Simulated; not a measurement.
A periodic structure is given below.

```cif
data_structure
_symmetry_space_group_name_H-M 'F m -3 m'
_symmetry_Int_Tables_number 225
_cell_length_a 3.7518
_cell_length_b 3.7518
_cell_length_c 3.7518
_cell_angle_alpha 90.000
_cell_angle_beta 90.000
_cell_angle_gamma 90.000
_cell_volume 52.81
loop_
_atom_site_label
_atom_site_type_symbol
_atom_site_symmetry_multiplicity
_atom_site_Wyckoff_symbol
_atom_site_fract_x
_atom_site_fract_y
_atom_site_fract_z
_atom_site_occupancy
Rh1 Rh 4 a 0.00000 0.00000 0.00000 1
```

Interpret the file: composition, symmetry and coordination.

The element is rhodium. Space group Fm-3m (No. 225), lattice face-centred cubic. In terms of structure types, this is face-centred cubic (Cu type). The cell holds four atoms. Rh is linked to twelve Rh in a cuboctahedral arrangement at 2.65 Å. The bonds build a three-dimensional framework.

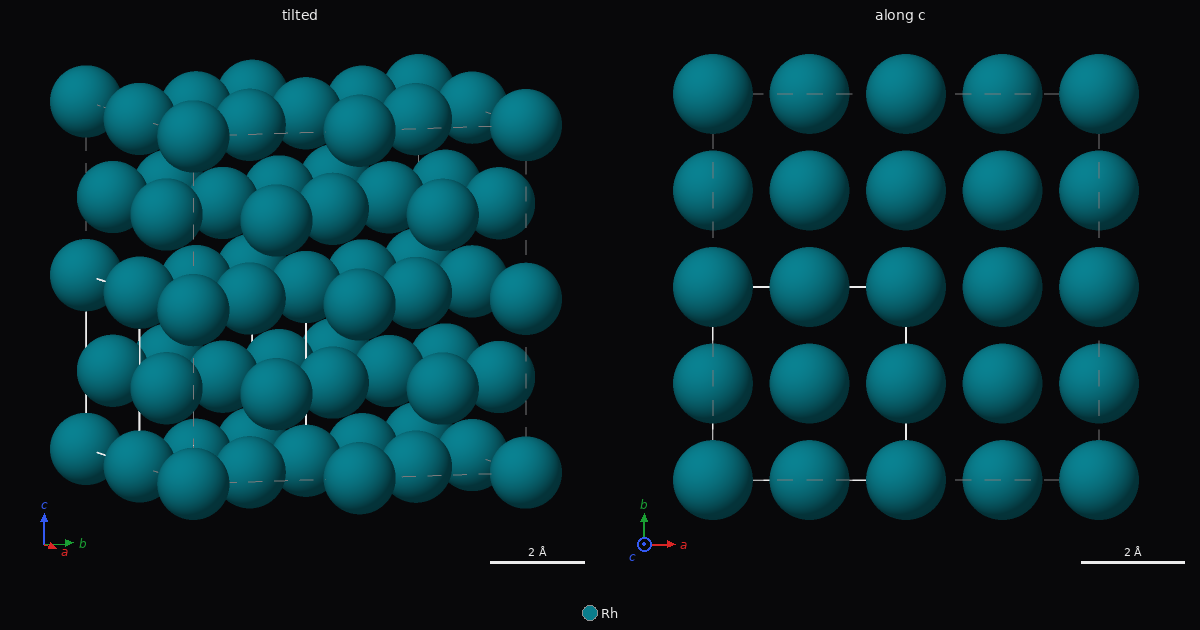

An orthographic spheres-only view of the structure, slightly off an axis and along the c axis. The structure is repeated 2×2×2 times; solid lines mark one conventional unit cell. Colours: rhodium blue.

The model was built from a structure based on an entry of the Crystallography Open Database. The cell was then strained or its atoms displaced on purpose. It was run through an electronic-structure code as a DFT input.

At this level of theory the cell isn't at rest (compressed, at 19 GPa), so its distances can differ from those at equilibrium, the more so the softer the solid.

Time and hardware: a run of the PBE single point behind this needed 3.5 s (wall time) on one thread of Intel Xeon Platinum 8259CL (Skylake/Cascade Lake). Launch command: `dft run input.yaml --threads 1 --pin off --max-ram 2560MiB --backend cpu --events-out ev --progress --plain --runs-dir out`. The host was shared, and the program was a development build.
